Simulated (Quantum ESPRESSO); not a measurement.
**A series of single points on Sr**

System: Sr (Fm-3m, 1 atom in the cell).
Method: Kohn-Sham DFT of a periodic cell, r2SCAN, SG15 PBE 1.2, no spin polarisation (Quantum ESPRESSO 7.5).

The 7 runs differ only in the geometry, by an even scaling of the cell at fixed fractional positions. The structure derives from an entry of the Crystallography Open Database.

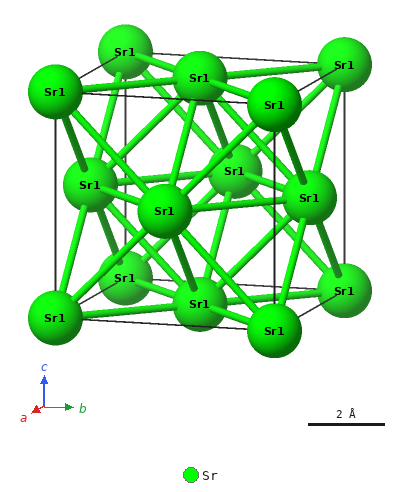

Figure 1. The structure of run 4 (ball-and-stick view of the cell 4 times as large as that of the calculation, set on its symmetry axes, seen slightly off an axis; atoms are numbered from 1 in the order of the input).

## Input of run 4
```
&CONTROL
  calculation = 'scf'
  prefix = 'pwscf'
  outdir = './tmp'
  pseudo_dir = './pseudo'
  tprnfor = .true.
  tstress = .true.
  disk_io = 'nowf'
/
&SYSTEM
  ibrav = 0
  nat = 1
  ntyp = 1
  ecutwfc = 68
  nbnd = 10
  input_dft = 'r2scan'
  occupations = 'smearing'
  smearing = 'fd'
  degauss = 0.00367493
  nosym = .true.
  nr1 = 48
  nr2 = 48
  nr3 = 48
/
&ELECTRONS
  conv_thr = 1d-08
  electron_maxstep = 120
  mixing_beta = 0.5
/
ATOMIC_SPECIES
Sr    87.6200 Sr_ONCV_PBE-1.2.upf
CELL_PARAMETERS angstrom
   0.0000000000    3.0423500000    3.0423500000
   3.0423500000    0.0000000000    3.0423500000
   3.0423500000    3.0423500000    0.0000000000
ATOMIC_POSITIONS crystal
Sr     0.0000000000    0.0000000000    0.0000000000
K_POINTS automatic
6 6 6 0 0 0
```

Command:
```bash
OMP_NUM_THREADS=1 mpirun -n 2 pw.x -nk 2 -in pw.in > pw.out
```

Run 2 differs from it as follows:
```diff
-   0.0000000000    3.0423500000    3.0423500000
-   3.0423500000    0.0000000000    3.0423500000
-   3.0423500000    3.0423500000    0.0000000000
+   0.0000000000    3.0012321217    3.0012321217
+   3.0012321217    0.0000000000    3.0012321217
+   3.0012321217    3.0012321217    0.0000000000
```

## Results, with one run withheld

```csv
run,volume per atom (Å³),"free energy per atom, from the lowest run given (meV)",pressure (GPa)
1,52.940,8.74,0.85
2,54.067,?,?
3,55.193,1.00,0.27
4,56.319,0.00,0.02
5,57.446,0.71,−0.21
6,58.572,2.97,−0.42
7,59.698,6.67,−0.62
```

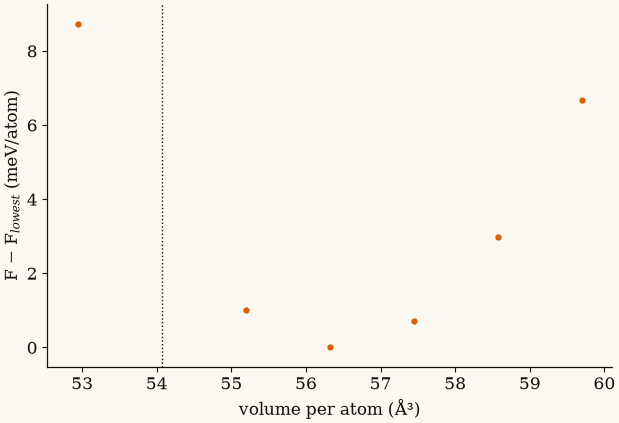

Figure 2. Free energy per atom of the runs given; the dotted line marks run 2.

Fit the runs given and predict run 2.

A cubic polynomial in V^(−2/3) (the Birch–Murnaghan form), fitted to the 6 runs given, misses them by under 0.01 meV per atom. With x = V^(−2/3) − 0.06782 Å⁻², it reads F = 0.028981 − 362.13 x + 1.0344e+06 x² − 4.9579e+06 x³ (meV per atom). At run 2 it gives 3.85 meV per atom, and the run itself gives 3.86. The slope of the fit gives a pressure −dF/dV of 0.55 GPa there, and the run prints 0.55 GPa. The fit has its minimum at 56.400 Å³ per atom, where V d²F/dV² gives 12 GPa: the bulk modulus at this level, since symmetry fixes the shape and the positions.

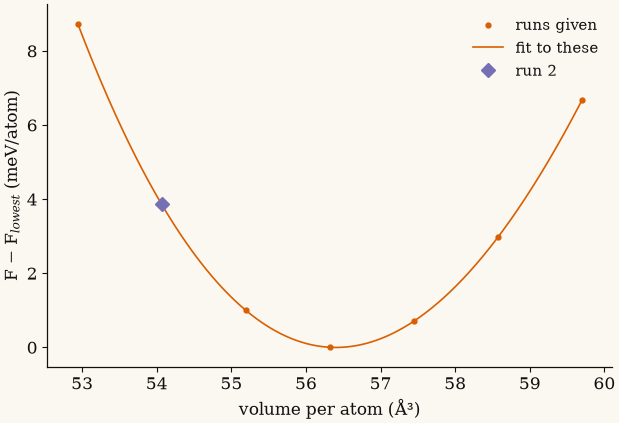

Figure 3. The fit and the withheld run.

## Some lines of the output (run 2)
```
[...]
     unit-cell volume          =     364.8592 (a.u.)^3
     number of k points=   112  Fermi-Dirac smearing, width (Ry)=  0.0037
     total energy              =     -62.29216152 Ry
     total energy              =     -62.30063000 Ry
     total energy              =     -62.30476592 Ry
     total energy              =     -62.30525672 Ry
     total energy              =     -62.30527251 Ry
     total energy              =     -62.30527303 Ry
     total energy              =     -62.30527316 Ry
     the Fermi energy is     5.1959 ev
!    total energy              =     -62.30527317 Ry
     The total energy is F=E-TS. E is the sum of the following terms:
     Computing stress (Cartesian axis) and pressure
          total   stress  (Ry/bohr**3)                   (kbar)     P=        5.49
```

Notes: Further notes kept with the run: potentials made for another functional. Points of doubt noted for this run: coarse mesh; potentials made for another functional.

Timing: 7 timed runs behind this (r2SCAN single point) took 86 s to 1.7 min of wall time each (median 88 s), on 2 MPI ranks of Intel Xeon Platinum 8488C (Sapphire Rapids). The hosts were shared with other jobs.
